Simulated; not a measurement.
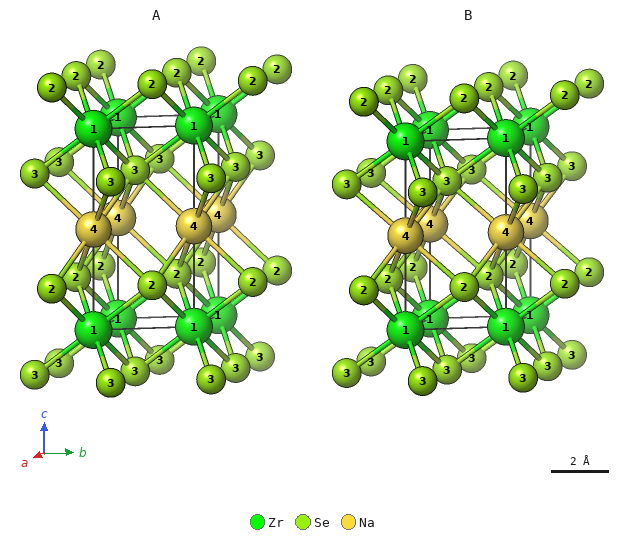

Two geometries of a crystal of NaZrSe$_{2}$ (set up in P-3m1) (coarse preliminary run), drawn at one scale. One is the start of a relaxation, the other its converged end. The picture is a ball-and-stick view of the cell of the calculation, seen slightly off an axis.

These are results of DFT PBE+D3(BJ), scalar-relativistic, plane waves, PAW, not measurements. (plane-wave cutoff 420 eV; k-point mesh 6 × 6 × 4; occupations gaussian; smearing width 0.1 eV; no spin polarisation; cell and atoms relaxed; force threshold 0.0325 eV/Å; at most 70 steps)

**Which one is relaxed?**

Structure A is the relaxed one. Case: 1 Na put on empty site 1 of 1 host cells, relaxed. Over 3 accepted moves (4 points after the start) the energy falls by 29.8 meV per atom. The largest force component goes from 0.22 to 0.0003 eV/Å. The pressure goes from 4.94 to 0.14 GPa. The SCF was repeated once at an unchanged geometry on a basis and grid sized afresh for the cell, which shifted the energy by 0.2 meV per atom at most. The largest moves relative to the cell, 0.045 Å, are those of Se2 and Se3. Se2 goes along −c. Na and Zr stay in place. Cell: a = b unchanged at 3.736 Å, c 6.769 → 7.218 Å (+6.6 %). Volume +6.6 %. Near-neighbour distances that change, for instance: Zr1–Na4 3.384 → 3.609 Å, Se2–Na4 2.800 → 2.907 Å, Zr1–Se2 2.685 → 2.722 Å. Among the angles between lasting bonds that change: Se2–Na4–Se2 83.7° → 80.0°, Na4–Se2–Na4 83.7° → 80.0°, Se2–Na4–Se3 96.3° → 100.0°. The space group stays P-3m1 (No. 164).

The PBE+D3(BJ) cell relaxation behind this (4 atoms in its input) needed 8.3 s of wall time on 2 threads of Arm Neoverse V2, with a peak memory of 0.41 GiB. Launch command: `dft run input.yaml --threads 2 --pin off --max-ram 5120MiB --backend cpu --events-out ev --progress --plain --runs-dir out`. The machine was shared, and the program was a development build.
